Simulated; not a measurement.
# TlInSe2: a trial structure relaxed, part 2 of 3

Where does TlInSe2 go from the start given, structure reported for this formula (I4/mcm, No. 140)?

DFT PBE, scalar-relativistic, plane waves, PAW.

**3. Relaxing cell and atoms**

File input.yaml:

```yaml
crystal:
  lattice:
    - [-4.032, 4.032, 3.4165]
    - [4.032, -4.032, 3.4165]
    - [4.032, 4.032, -3.4165]
  atoms:
    - { symbol: Tl, position: [0.25, 0.25, 0.0] }
    - { symbol: Tl, position: [0.75, 0.75, 0.0] }
    - { symbol: In, position: [0.75, 0.25, 0.5] }
    - { symbol: In, position: [0.25, 0.75, 0.5] }
    - { symbol: Se, position: [0.674, 0.174, 0.848] }
    - { symbol: Se, position: [0.174, 0.326, 0.5] }
    - { symbol: Se, position: [0.326, 0.826, 0.152] }
    - { symbol: Se, position: [0.826, 0.674, 0.5] }
basis:
  ecutwfc: 420
kpoints:
  mp_grid: { grid: [8, 8, 8] }
hamiltonian:
  xc: pbe
scf:
  occupations: { method: gaussian, width: 0.02 }
output:
  forces: true
  stress: true
  eigenvalues: true
relax:
  adjacent_minimum: "off"
  f_tol: 0.01
  max_steps: 80
  cell: { stress_tol: 0.05 }
```

Started as:

```
$ dft run input.yaml --threads 1 --pin off --max-ram 2560MiB --backend cpu --events-out ev --progress --plain --runs-dir out
```

Standard output:

```text
Warning: RAYON_NUM_THREADS=1 ignored (pool sized by the plan → 1); use --threads N
Engine: dft, aarch64-unknown-linux-gnu
Pseudopotentials: kind: paw
Pseudopotential: Tl, paw, valence charge 13, recommended cutoff 420 eV (normal), Tl.paw
Pseudopotential: In, paw, valence charge 13, recommended cutoff 420 eV (normal), In.paw
Pseudopotential: Se, paw, valence charge 16, recommended cutoff 420 eV (normal), Se.paw
Functional definition: PBE
  parameter kappa = 0.804
  parameter beta = 0.06672455060314922
  exchange = pbe_x(kappa = kappa, mu = beta*pi^2/3)
  correlation = pbe_c(beta = beta)
Crystal: 8 atoms, lattice volume = 222.168 Å³
Basis set: ecut = 420 eV, 4367 PW (Γ), exchange–correlation on 90×90×90 points (8 copies of the dense FFT grid, shifted against one another)
Bands: 70, of which v1, the nominal top of the filled ones, is band 58 counted from 1 (57 counted from 0)
Symmetry: 16 space group operations
Space group: I4/mcm (ITA 140), of the structure as read, at distance tolerance 6.1e-5 Å
k-points: 59 of 512
Non-local potential: Tl, projectors of the file, l = 0: 2, l = 1: 2, l = 2: 2, l = 3: 1
Non-local potential: In, projectors of the file, l = 0: 2, l = 1: 2, l = 2: 2, l = 3: 2
Non-local potential: Se, projectors of the file, l = 0: 2, l = 1: 2, l = 2: 3, l = 3: 1
PAW form: soft (Blöchl's): semilocal exchange-correlation on the pseudo side does not see the compensation charge
PAW one-centre angular grid: Tl, 590 points (default); XC on 64 Gauss nodes
PAW one-centre angular grid: In, 590 points (default); XC on 64 Gauss nodes
PAW one-centre angular grid: Se, 590 points (default); XC on 64 Gauss nodes
Initial density: superposition of atomic densities (neutral atoms: chi_scale 0, normalization atom), corrected by the library's trained network
Initial wavefunctions: pseudopotential atomic-orbital guess
Functional: x = pbe(κ = 0.804, μ = 0.2195149727645171), c = pbe(β = 0.06672455060314922)
SCF iter   1: F=—  HF=-55964.434816 eV  |F-HF|=—  |Δ(HF+E_count)|=         —  Δρ=6.82e-4  dr2=5.05e-4  ethr=1.77e-3  ⟨swp⟩=6.3  Hψ=16241  notcnv=0  defer=3
preconditioner: auto → Resta (q_TF=auto, 2.448 Å⁻¹)  ε∞=3.8  [insulator: Δε(μ)=0.563 eV  Ē_g=12.948 eV  σ=0.020 eV  W_gap=1.00  n_scr=54 (ndim 8)  ℏωp=21.7 eV  f_vac=0.000  D(μ)=0.00/eV (n_scr^D=0)  ε∞_Penn≈3.8]
SCF iter   2: F=—  HF=-55964.433458 eV  |F-HF|=—  |Δ(HF+E_count)|=   1.36e-3  Δρ=3.67e-4  dr2=1.38e-4  ethr=4.36e-7  ⟨swp⟩=2.0  Hψ=7296  notcnv=0  defer=257
SCF iter   3: F=—  HF=-55964.433693 eV  |F-HF|=—  |Δ(HF+E_count)|=   2.35e-4  Δρ=1.83e-4  dr2=3.44e-5  ethr=1.19e-7  ⟨swp⟩=2.0  Hψ=6020  notcnv=0  defer=257
SCF iter   4: F=—  HF=-55964.433760 eV  |F-HF|=—  |Δ(HF+E_count)|=   6.69e-5  Δρ=3.68e-5  dr2=2.03e-6  ethr=2.96e-8  ⟨swp⟩=2.0  Hψ=6020  notcnv=0  defer=257
SCF iter   5: F=—  HF=-55964.433760 eV  |F-HF|=—  |Δ(HF+E_count)|=   1.15e-7  Δρ=1.24e-5  dr2=2.46e-7  ethr=1.75e-9  ⟨swp⟩=2.0  Hψ=6006  notcnv=0  defer=257
SCF iter   6: F=-55964.433760 eV  HF=-55964.433760 eV  |F-HF|=5.57e-9  |Δ(HF+E_count)|=   7.76e-9  Δρ=1.26e-6  dr2=5.88e-9  ethr=8.62e-11  ⟨swp⟩=8.6  Hψ=17832  notcnv=0
SCF 1 converged in 6 iterations: F = -55964.433760 eV  dr2 = 5.88e-9
relax step   1: F+E_penalty+E_count = -55964.43376011 eV  Δ(F+E_penalty+E_count) = +0.000e0 eV  max|allowed force component| = 1.418e-1 eV/Å  Δτ_max = 0.0000 Å  P = +2.428 GPa  Ω = 222.168 Å³  (6 SCF iters, dr2 threshold 1.00e-7 eV, accepted)
Crystal: 8 atoms, lattice volume = 237.690 Å³
Basis set: ecut = 420 eV, 4663 PW (Γ), exchange–correlation on 90×90×90 points (8 copies of the dense FFT grid, shifted against one another)
Initial density: handed on by an earlier stage of this run
Initial wavefunctions: those handed on with the density
iter 1 solved again at ethr=2.21e-5 eV; its pass at ethr=3.10e-3 eV (dr2=2.57e-2 eV) is discarded
SCF iter   1: F=—  HF=-55964.528119 eV  |F-HF|=—  |Δ(HF+E_count)|=         —  Δρ=2.42e-3  dr2=2.46e-2  ethr=2.21e-5  ⟨swp⟩=3.5  Hψ=21545  notcnv=0
preconditioner: auto → Resta (q_TF=auto, 2.421 Å⁻¹)  ε∞=3.7  [insulator: Δε(μ)=0.819 eV  Ē_g=12.706 eV  σ=0.020 eV  W_gap=1.00  n_scr=62 (ndim 8)  ℏωp=21.0 eV  f_vac=0.002  D(μ)=0.00/eV (n_scr^D=0)  ε∞_Penn≈3.7]
SCF iter   2: F=—  HF=-55964.521193 eV  |F-HF|=—  |Δ(HF+E_count)|=   6.93e-3  Δρ=1.14e-3  dr2=6.08e-3  ethr=2.12e-5  ⟨swp⟩=2.8  Hψ=5401  notcnv=0  defer=5
SCF iter   3: F=—  HF=-55964.519294 eV  |F-HF|=—  |Δ(HF+E_count)|=   1.90e-3  Δρ=3.19e-4  dr2=4.97e-4  ethr=5.24e-6  ⟨swp⟩=3.6  Hψ=8261  notcnv=0  defer=5
SCF iter   4: F=—  HF=-55964.519215 eV  |F-HF|=—  |Δ(HF+E_count)|=   7.97e-5  Δρ=1.25e-4  dr2=7.15e-5  ethr=4.29e-7  ⟨swp⟩=2.0  Hψ=7547  notcnv=0  defer=5
SCF iter   5: F=—  HF=-55964.519215 eV  |F-HF|=—  |Δ(HF+E_count)|=   5.00e-7  Δρ=4.74e-5  dr2=7.61e-6  ethr=6.17e-8  ⟨swp⟩=2.0  Hψ=7547  notcnv=0  defer=5
SCF iter   6: F=-55964.519221 eV  HF=-55964.519221 eV  |F-HF|=2.25e-7  |Δ(HF+E_count)|=   5.82e-6  Δρ=1.17e-5  dr2=3.65e-7  ethr=6.90e-10  ⟨swp⟩=5.3  Hψ=20075  notcnv=0
SCF 2 converged in 6 iterations: F = -55964.519221 eV  dr2 = 3.65e-7
relax step   2: F+E_penalty+E_count = -55964.51922106 eV  Δ(F+E_penalty+E_count) = -8.546e-2 eV  max|allowed force component| = 1.146e-1 eV/Å  Δτ_max = 0.0164 Å  P = -0.394 GPa  Ω = 237.690 Å³  energy of the carried Pulay correction = -2.852e-3 eV  (6 SCF iters, dr2 threshold 8.00e-7 eV, accepted)
Crystal: 8 atoms, lattice volume = 238.112 Å³
iter 1 solved again at ethr=2.94e-6 eV; its pass at ethr=3.10e-3 eV (dr2=3.41e-3 eV) is discarded
SCF iter   1: F=—  HF=-55964.530814 eV  |F-HF|=—  |Δ(HF+E_count)|=         —  Δρ=1.37e-3  dr2=3.27e-3  ethr=2.94e-6  ⟨swp⟩=3.2  Hψ=18433  notcnv=0
preconditioner: auto → Resta (q_TF=auto, 2.420 Å⁻¹)  ε∞=3.7  [insulator: Δε(μ)=0.759 eV  Ē_g=12.762 eV  σ=0.020 eV  W_gap=1.00  n_scr=62 (ndim 8)  ℏωp=21.0 eV  f_vac=0.001  D(μ)=0.00/eV (n_scr^D=0)  ε∞_Penn≈3.7]
SCF iter   2: F=—  HF=-55964.529819 eV  |F-HF|=—  |Δ(HF+E_count)|=   9.95e-4  Δρ=6.00e-4  dr2=6.53e-4  ethr=2.82e-6  ⟨swp⟩=2.1  Hψ=5556  notcnv=0
SCF iter   3: F=—  HF=-55964.529603 eV  |F-HF|=—  |Δ(HF+E_count)|=   2.16e-4  Δρ=9.57e-5  dr2=3.28e-5  ethr=5.63e-7  ⟨swp⟩=2.1  Hψ=8230  notcnv=0
SCF iter   4: F=—  HF=-55964.529604 eV  |F-HF|=—  |Δ(HF+E_count)|=   3.64e-7  Δρ=3.82e-5  dr2=3.60e-6  ethr=2.83e-8  ⟨swp⟩=2.0  Hψ=7552  notcnv=0
SCF iter   5: F=-55964.529603 eV  HF=-55964.529603 eV  |F-HF|=2.86e-8  |Δ(HF+E_count)|=   2.97e-7  Δρ=1.28e-5  dr2=3.09e-7  ethr=6.90e-10  ⟨swp⟩=7.8  Hψ=19525  notcnv=0
SCF 3 converged in 5 iterations: F = -55964.529603 eV  dr2 = 3.09e-7
relax step   3: F+E_penalty+E_count = -55964.52960335 eV  Δ(F+E_penalty+E_count) = -1.038e-2 eV  max|allowed force component| = 4.463e-4 eV/Å  Δτ_max = 0.0207 Å  P = +0.008 GPa  Ω = 238.112 Å³  energy of the carried Pulay correction = -2.925e-3 eV  (5 SCF iters, dr2 threshold 8.00e-7 eV, accepted)
Crystal: 8 atoms, lattice volume = 238.350 Å³
Basis set: ecut = 420 eV, 4639 PW (Γ), exchange–correlation on 90×90×90 points (8 copies of the dense FFT grid, shifted against one another)
iter 1 solved again at ethr=2.03e-7 eV; its pass at ethr=3.10e-3 eV (dr2=2.36e-4 eV) is discarded
SCF iter   1: F=—  HF=-55964.530236 eV  |F-HF|=—  |Δ(HF+E_count)|=         —  Δρ=1.88e-4  dr2=1.10e-4  ethr=2.03e-7  ⟨swp⟩=3.8  Hψ=19913  notcnv=0
preconditioner: auto → Resta (q_TF=auto, 2.420 Å⁻¹)  ε∞=3.7  [insulator: Δε(μ)=0.738 eV  Ē_g=12.765 eV  σ=0.020 eV  W_gap=1.00  n_scr=62 (ndim 8)  ℏωp=21.0 eV  f_vac=0.002  D(μ)=0.00/eV (n_scr^D=0)  ε∞_Penn≈3.7]
SCF iter   2: F=—  HF=-55964.530223 eV  |F-HF|=—  |Δ(HF+E_count)|=   1.25e-5  Δρ=1.10e-4  dr2=3.84e-5  ethr=9.50e-8  ⟨swp⟩=1.2  Hψ=4141  notcnv=0
SCF iter   3: F=—  HF=-55964.530188 eV  |F-HF|=—  |Δ(HF+E_count)|=   3.54e-5  Δρ=1.82e-5  dr2=1.20e-6  ethr=3.31e-8  ⟨swp⟩=2.0  Hψ=5761  notcnv=0
SCF iter   4: F=—  HF=-55964.530188 eV  |F-HF|=—  |Δ(HF+E_count)|=   2.61e-7  Δρ=8.89e-6  dr2=2.35e-7  ethr=1.03e-9  ⟨swp⟩=2.0  Hψ=7552  notcnv=0
SCF iter   5: F=-55964.530188 eV  HF=-55964.530188 eV  |F-HF|=3.18e-8  |Δ(HF+E_count)|=   5.00e-8  Δρ=3.25e-6  dr2=2.65e-8  ethr=4.82e-11  ⟨swp⟩=6.9  Hψ=17188  notcnv=0
SCF 4 converged in 5 iterations: F = -55964.530188 eV  dr2 = 2.65e-8
relax step   4: F+E_penalty+E_count = -55964.53018841 eV  Δ(F+E_penalty+E_count) = -5.851e-4 eV  max|allowed force component| = 2.151e-3 eV/Å  Δτ_max = 0.0002 Å  P = +0.020 GPa  Ω = 238.350 Å³  energy of the carried Pulay correction = -2.967e-3 eV  (5 SCF iters, dr2 threshold 5.60e-8 eV, accepted)
Basis set: ecut = 420 eV, 4639 PW (Γ), exchange–correlation on 96×96×96 points (8 copies of the dense FFT grid, shifted against one another)
Initial wavefunctions: pseudopotential atomic-orbital guess (no wavefunctions were taken with the density)
iter 1 solved again at ethr=1.87e-7 eV; its pass at ethr=3.10e-3 eV (dr2=2.17e-4 eV) is discarded
SCF iter   1: F=—  HF=-55964.511184 eV  |F-HF|=—  |Δ(HF+E_count)|=         —  Δρ=7.00e-4  dr2=3.45e-5  ethr=1.87e-7  ⟨swp⟩=3.1  Hψ=25451  notcnv=0
preconditioner: auto → Resta (q_TF=auto, 2.420 Å⁻¹)  ε∞=3.7  [insulator: Δε(μ)=0.738 eV  Ē_g=12.767 eV  σ=0.020 eV  W_gap=1.00  n_scr=62 (ndim 8)  ℏωp=21.0 eV  f_vac=0.002  D(μ)=0.00/eV (n_scr^D=0)  ε∞_Penn≈3.7]
SCF iter   2: F=—  HF=-55964.527525 eV  |F-HF|=—  |Δ(HF+E_count)|=   1.63e-2  Δρ=3.53e-4  dr2=7.34e-6  ethr=2.97e-8  ⟨swp⟩=2.0  Hψ=5781  notcnv=0
SCF iter   3: F=—  HF=-55964.532794 eV  |F-HF|=—  |Δ(HF+E_count)|=   5.27e-3  Δρ=5.61e-5  dr2=3.47e-7  ethr=6.33e-9  ⟨swp⟩=2.0  Hψ=5782  notcnv=0
SCF iter   4: F=—  HF=-55964.532926 eV  |F-HF|=—  |Δ(HF+E_count)|=   1.32e-4  Δρ=7.93e-6  dr2=3.61e-8  ethr=2.99e-10  ⟨swp⟩=2.0  Hψ=7552  notcnv=0
SCF iter   5: F=—  HF=-55964.532928 eV  |F-HF|=—  |Δ(HF+E_count)|=   2.27e-6  Δρ=1.65e-6  dr2=8.09e-9  ethr=3.11e-11  ⟨swp⟩=2.0  Hψ=7552  notcnv=0
SCF iter   6: F=—  HF=-55964.532928 eV  |F-HF|=—  |Δ(HF+E_count)|=   1.04e-8  Δρ=4.77e-7  dr2=9.91e-10  ethr=6.98e-12  ⟨swp⟩=2.0  Hψ=5768  notcnv=0
SCF iter   7: F=-55964.532928 eV  HF=-55964.532928 eV  |F-HF|=2.91e-11  |Δ(HF+E_count)|=  8.22e-10  Δρ=1.46e-7  dr2=5.98e-11  ethr=1.00e-12  ⟨swp⟩=3.0  Hψ=16479  notcnv=0
SCF 5 converged in 7 iterations: F = -55964.532928 eV  dr2 = 5.98e-11
relax step   5: F+E_penalty+E_count = -55964.53292832 eV  Δ(F+E_penalty+E_count) = -2.740e-3 eV  max|allowed force component| = 2.370e-3 eV/Å  Δτ_max = 0.0000 Å  P = +0.014 GPa  Ω = 238.350 Å³  stress off target by 4.20e-2 GPa  SCF on the basis re-selected at this cell (its energy is not comparable with the rows above)  (7 SCF iters)
basis re-selected at this cell: Δ(F+E_penalty+E_count) = -2.740e-3 eV, ΔP = -0.006 GPa vs the last step (what re-selecting the basis moved, of the pressure what is left beyond the Pulay correction that the steps carried, after the strain that the cell walked since its last selection, with what the two solves' SCF thresholds leave and, on support functions, any second-order correction that the steps lacked; it is no measure of the basis error at this ecutwfc). The dense FFT grid was sized anew with the basis: this SCF ran on 48×48×48 points, the steps before it on 45×45×45, so part of this shift can come from that change (see relax.cell in the input reference). This SCF's stress stands 4.20e-2 GPa from its target on what of the cell is left free (relax.cell.stress_tol is 5.00e-2 GPa) and its largest allowed force component is 2.37e-3 eV/Å (relax.f_tol is 1.00e-2 eV/Å): within both
SCF converged after 7 iterations
Free energy (F): -55964.532928 eV
Harris-Foulkes:  -55964.532928 eV  (|F-HF|=2.91e-11)
Internal energy: -55964.532928 eV  (E = F + TS)
E sigma→0 (E₀):  -55964.532928 eV
Fermi energy:    7.368018 eV
--- Per-component energies (eV) ---
  E_band       = -1733.618741
  E_kinetic    = 1620.521594
  E_local      = -14914.124375  (includes V_loc(G=0)·N_el)
  E_nonlocal   = -1011.430550
  E_hartree    = 6859.434081
  E_xc         = -1307.360174
  E_vxc        = -872.834688  (∫ρ·V_xc dr)
  E_paw        = -36282.309214  (= ΣΔE_a)
  E_vpaw       = -274.616937  (= ΣTr[D̂ρ^β])
  E_aug_tail   = -0.002262  (compensation charges beyond the density's cutoff)
  E_ewald      = -10929.262029
  E_smearing   = -0.000000  (= −TS)
  E_closure    = -0.000000  (closes the sum)
  Σ components = -55964.532928   (vs F -55964.532928, Δ=0.00e0)
--- Forces (eV/Å), atoms counted from 1 ---
  atom   1  Tl     0.00000000     0.00000000     0.00000000
  atom   2  Tl     0.00000000     0.00000000     0.00000000
  atom   3  In    -0.00000000    -0.00000000     0.00000000
  atom   4  In    -0.00000000    -0.00000000     0.00000000
  atom   5  Se    -0.00236979    -0.00236979     0.00000000
  atom   6  Se     0.00236979    -0.00236979     0.00000000
  atom   7  Se     0.00236979     0.00236979     0.00000000
  atom   8  Se    -0.00236979     0.00236979    -0.00000000
  max |Σ_I F_I| component: 2.99e-17 eV/Å
--- Stress (GPa, compression-positive) ---
       -0.000728       0.000000       0.000000
        0.000000      -0.000728      -0.000000
        0.000000       0.000000       0.042046
  P = ⅓ Tr σ = 0.0135 GPa (0.135 kbar)
--- Band table (eV; the first three rows and the last of 59) ---
  k-point 0: bands = ["-39.9016", "-39.9016", "-39.9015", "-39.9014", "-39.8994", "-39.8993", "-39.8992", "-39.8992", "-39.8332", "-39.8332", "-39.8331", "-39.8331", "-39.8126", "-39.8126", "-39.8126", "-39.8126", "-39.7982", "-39.7982", "-39.7981", "-39.7981", "-7.5222", "-7.5222", "-7.4019", "-7.3743", "-7.2420", "-7.2088", "-7.2088", "-7.1989", "-7.1825", "-7.0798", "-5.7620", "-4.8437", "-4.5689", "-4.5689", "-3.9922", "-3.6927", "-3.6916", "-3.6916", "-3.6738", "-3.6624", "-3.6218", "-3.6218", "-3.6124", "-3.5377", "1.2571", "2.1144", "2.7776", "3.1013", "3.2687", "3.8299", "3.8299", "4.0526", "4.0526", "4.5719", "6.0245", "6.0605", "6.0605", "6.1941", "8.9111", "9.8481", "9.9062", "10.8267", "10.8267", "11.9035", "11.9035", "12.1834", "12.1834", "12.9862", "13.0436", "13.0436"]
  k-point 1: bands = ["-39.9016", "-39.9016", "-39.9015", "-39.9014", "-39.8994", "-39.8993", "-39.8992", "-39.8992", "-39.8332", "-39.8332", "-39.8331", "-39.8331", "-39.8126", "-39.8126", "-39.8126", "-39.8126", "-39.7982", "-39.7982", "-39.7981", "-39.7981", "-7.5222", "-7.5219", "-7.4003", "-7.3742", "-7.2423", "-7.2088", "-7.2088", "-7.1989", "-7.1824", "-7.0798", "-5.7342", "-4.8488", "-4.5975", "-4.5614", "-3.9921", "-3.7249", "-3.6966", "-3.6732", "-3.6705", "-3.6633", "-3.6221", "-3.6218", "-3.6168", "-3.5383", "1.2166", "2.0402", "2.6640", "2.9367", "3.3056", "3.9940", "4.0243", "4.0740", "4.2783", "4.7175", "5.8120", "6.0038", "6.1490", "6.3372", "8.7806", "9.7066", "9.7228", "10.9198", "10.9836", "11.5661", "11.7309", "11.9454", "12.2069", "12.7928", "13.0152", "13.2848"]
  k-point 2: bands = ["-39.9016", "-39.9016", "-39.9015", "-39.9014", "-39.8994", "-39.8993", "-39.8992", "-39.8992", "-39.8332", "-39.8332", "-39.8331", "-39.8331", "-39.8126", "-39.8126", "-39.8126", "-39.8126", "-39.7982", "-39.7982", "-39.7981", "-39.7981", "-7.5222", "-7.5211", "-7.3966", "-7.3737", "-7.2430", "-7.2090", "-7.2088", "-7.1990", "-7.1821", "-7.0800", "-5.6594", "-4.8605", "-4.6760", "-4.5423", "-3.9920", "-3.7637", "-3.7062", "-3.6717", "-3.6653", "-3.6594", "-3.6288", "-3.6227", "-3.6218", "-3.5399", "1.1469", "1.8933", "2.4044", "2.6995", "3.4377", "4.0324", "4.3961", "4.5214", "4.8137", "4.9716", "5.5404", "5.9257", "6.2687", "6.3999", "8.6367", "9.2566", "9.4056", "10.8624", "10.8893", "11.1005", "11.3387", "12.0448", "12.2501", "12.3754", "12.9539", "12.9557"]
  k-point 58: bands = ["-39.9017", "-39.9016", "-39.9015", "-39.9015", "-39.8993", "-39.8993", "-39.8992", "-39.8992", "-39.8332", "-39.8332", "-39.8332", "-39.8331", "-39.8126", "-39.8126", "-39.8126", "-39.8126", "-39.7982", "-39.7981", "-39.7981", "-39.7981", "-7.5188", "-7.5188", "-7.3796", "-7.3725", "-7.2462", "-7.2092", "-7.2092", "-7.2005", "-7.1818", "-7.0812", "-5.3220", "-4.8408", "-4.7696", "-4.7696", "-3.9913", "-3.8016", "-3.8016", "-3.6910", "-3.6728", "-3.6654", "-3.6440", "-3.6232", "-3.6232", "-3.5472", "0.6618", "1.1199", "1.7774", "3.8466", "4.2415", "5.0809", "5.0809", "5.1324", "5.1324", "5.1396", "5.6771", "5.6771", "6.3336", "6.9998", "7.7362", "9.3453", "9.6633", "9.6633", "10.2041", "10.2041", "10.3199", "11.0980", "11.6419", "11.6419", "12.4339", "13.2609"]
--- Relaxed structure (4 steps of the walk, 4 accepted, 1 SCFs on fresh bases) ---
  F+E_penalty+E_count = -55964.53292832 eV   max|allowed force component| = 2.370e-3 eV/Å   (the final SCF, on the basis selected at the relaxed cell)
  cell:  # Å, volume = 238.3501 Å³
    - [-4.137253739812577, 4.137253739812577, 3.4812162565886333]
    - [4.137253739812577, -4.137253739812577, 3.4812162565886333]
    - [4.137253739812577, 4.137253739812577, -3.4812162565886333]
  atoms:
    - { symbol: Tl, position: [0.25, 0.25, 2.1532955628364538e-19] }
    - { symbol: Tl, position: [0.7500000000000001, 0.7500000000000001, 2.1532955628364519e-19] }
    - { symbol: In, position: [0.75, 0.25, 0.5] }
    - { symbol: In, position: [0.25, 0.75, 0.5] }
    - { symbol: Se, position: [0.6707360599453066, 0.1707360599453067, 0.8414721198906133] }
    - { symbol: Se, position: [0.1707360599453067, 0.3292639400546934, 0.5000000000000001] }
    - { symbol: Se, position: [0.3292639400546933, 0.8292639400546934, 0.1585278801093867] }
    - { symbol: Se, position: [0.8292639400546935, 0.6707360599453068, 0.5000000000000001] }
```

It took 4.9 min on 1 thread of Arm Neoverse V1, shared host; peak memory 0.95 GiB.

Relaxation path:

| step | energy from step 1 (eV/cell) | largest force component (eV/Å) | pressure (GPa) | volume (Å³) |
| --- | --- | --- | --- | --- |
| 1 | 0.0000 | 0.1418 | 2.43 | 222.17 |
| 2 | -0.0855 | 0.1146 | -0.39 | 237.69 |
| 3 | -0.0958 | 0.0004 | 0.01 | 238.11 |
| 4 | -0.0964 | 0.0022 | 0.02 | 238.35 |
| 5 | -0.0992 | 0.0024 | 0.01 | 238.35 |

Step 1 is the start. Step 5 repeats the geometry before it on a plane-wave basis chosen anew for that cell, so its energy need not be comparable with the rows above.

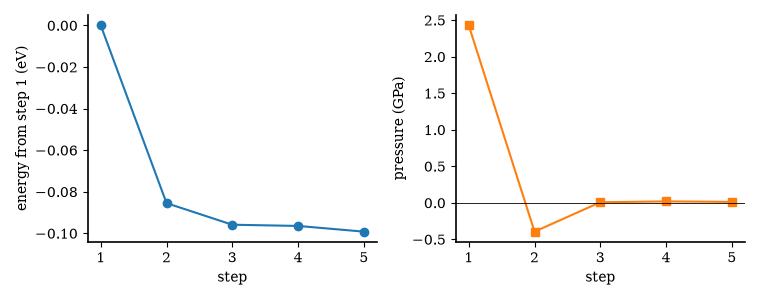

Energy and pressure along the relaxation.

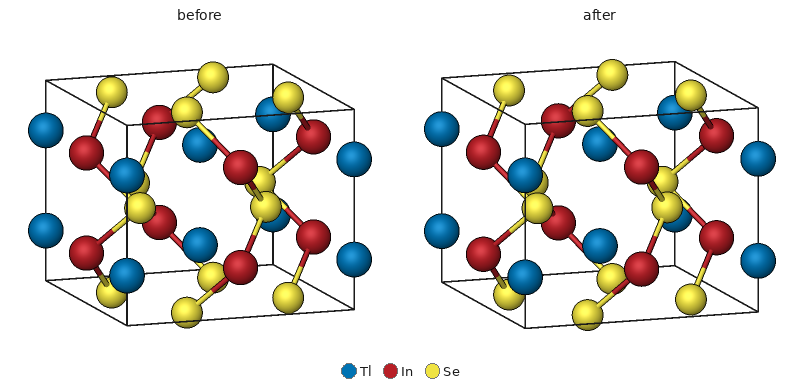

The structure before (left) and after (right) the relaxation, drawn at the same scale.

Lengths and angles in the start's conventional setting:

|  | before | after | change |
| --- | --- | --- | --- |
| a (Å) | 8.064 | 8.275 | +2.6 % |
| b (Å) | 8.064 | 8.275 | +2.6 % |
| c (Å) | 6.833 | 6.962 | +1.9 % |
| volume (Å³/atom) | 27.77 | 29.79 | +7.3 % |
| shortest distance (Å) | 2.618 | 2.650 | +1.2 % |
| space group (0.01 Å) | I4/mcm | I4/mcm | same |

Forces and stress were held to the start's 16 operations: a distortion of lower symmetry was not tested.

[end of part 2 of 3]
